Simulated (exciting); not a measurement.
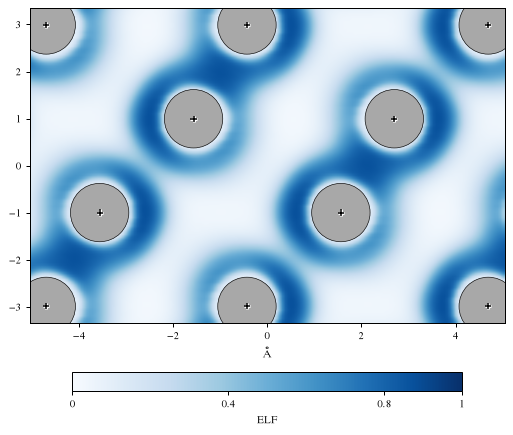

The ELF on a plane through atoms (crosses mark nuclei in the plane; grey discs cover the cores).

The calculation used exciting sodium, Kohn-Sham DFT of a periodic cell, PBEsol, all-electron LAPW+lo, shipped species files.

Candidates:
A. Co, a = 2.49 Å, b = 2.49 Å, c = 4.06 Å, α = 90.00°, β = 90.00°, γ = 120.00°. Space group P-3m1; a cell that goes back to a database of computed crystals (as listed there, or changed since), not necessarily the ambient phase; not relaxed (largest force 0.4 eV/Å); spin-polarised.
B. Rb, a = 5.91 Å, b = 5.91 Å, c = 5.46 Å, α = 90.00°, β = 90.00°, γ = 90.00°. Space group I4/mmm; a cell that goes back to a database of computed crystals (as listed there, or changed since), not necessarily the ambient phase.
C. P, a = 3.45 Å, b = 3.45 Å, c = 9.39 Å, α = 90.00°, β = 90.00°, γ = 120.00°. Space group R-3m; a cell that goes back to a database of computed crystals (as listed there, or changed since), not necessarily the ambient phase.

### Which system is this?

Candidate C: P on the (110) plane of the conventional cell, which holds P. P–P (2.29 Å): the ELF peaks at about 0.85 between the atoms, as expected for localised, covalent bonding.

Time and hardware: 3 timed runs behind this (PBEsol single point) took 64 s to 9.4 min of wall time each, on one thread of Arm Neoverse V1 or Arm Neoverse V2. Launch command: `OMP_NUM_THREADS=1 exciting_smp`. The hosts were shared with other jobs.
